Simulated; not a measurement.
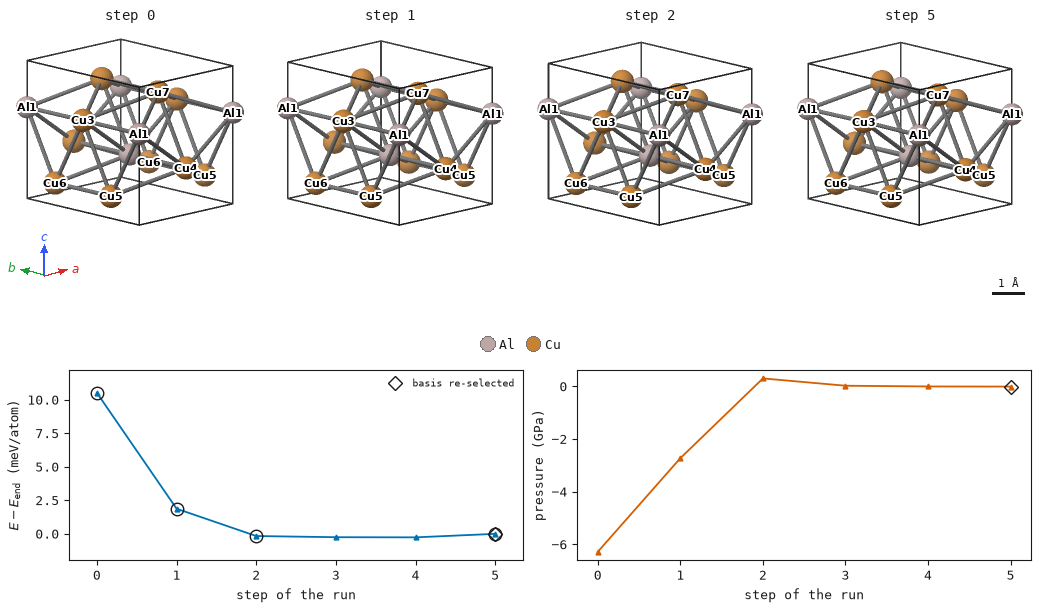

Frames of a relaxation of crystalline AlCu₃ (set up in Pmmn), marked on the history of the run. Style: ball-and-stick. Shown: the cell of the calculation, from a free direction.

Level of theory: DFT LDA, scalar-relativistic, plane waves, PAW.

The input:
```yaml
crystal:
  lattice:
    - [4.1725144, 0.0, 0.0]
    - [0.0, 5.10701746, 0.0]
    - [0.0, 0.0, 4.51171531]
  atoms:
    - { symbol: Al, position: [0.0, 0.0, 0.66111] }
    - { symbol: Al, position: [0.5, 0.5, 0.33889] }
    - { symbol: Cu, position: [0.0, 0.5, 0.66267495] }
    - { symbol: Cu, position: [0.5, 0.0, 0.33732505] }
    - { symbol: Cu, position: [0.0, 0.25094031, 0.16006468] }
    - { symbol: Cu, position: [0.0, 0.74905969, 0.16006468] }
    - { symbol: Cu, position: [0.5, 0.24905969, 0.83993532] }
    - { symbol: Cu, position: [0.5, 0.75094031, 0.83993532] }
basis:
  ecutwfc: 420
kpoints:
  mp_grid: { grid: [8, 8, 8] }
hamiltonian:
  xc: lda
scf:
  occupations: { method: gaussian, width: 0.1 }
output:
  forces: true
  stress: true
  eigenvalues: true
  write_density: true
  write_potential: true
  elf: true
  volumetric_format: npy
relax:
  adjacent_minimum: "off"
  f_tol: 0.005
  max_steps: 80
  cell: { stress_tol: 0.05 }
```

Run as
```bash
dft run input.yaml --threads 4 --pin off --max-ram 12288MiB --backend cpu --events-out ev --progress --plain --runs-dir out
```

Question: What happens along the run?

Answer: The energy falls by 10.5 meV per atom in 4 accepted moves (5 points after the start). Largest force component: 0.093 eV/Å at the start, 0.0013 eV/Å at the end. The pressure goes from −6.28 to −0.01 GPa. At 1 point the geometry stayed and the basis and grid were re-selected for the new cell (energy shift of 0.3 meV per atom at most each time). The largest moves relative to the cell, 0.025 Å, are those of Cu3 and Cu4. Cu4 goes along −c. Largest moves by element: Cu 0.025 Å, Al 0.013 Å. Cell: a 4.173 → 4.127 Å (−1.1 %), b 5.107 → 5.057 Å (−1.0 %), c 4.512 → 4.420 Å (−2.0 %). Volume −4.0 %. Near-neighbour distances that change, for instance: Cu3–Cu5 2.579 → 2.526 Å, Al1–Cu5 2.599 → 2.550 Å, Al1–Cu7 2.573 → 2.534 Å, Cu3–Cu5 (another image) 2.600 → 2.562 Å. The space group stays Pmmn (No. 59). The run took 69 s on 4 threads of Oxide Virtual Turin-like Processor (Zen 5) (shared host), peak memory 0.96 GiB. Energy changes below include the shifts from bases selected anew. From step 0 to 1: volume −2.4 %, energy −8.6 meV per atom. From step 1 to 2: volume −1.9 %, energy −2.0 meV per atom. From step 2 to 5: volume +0.2 %, energy +0.2 meV per atom.
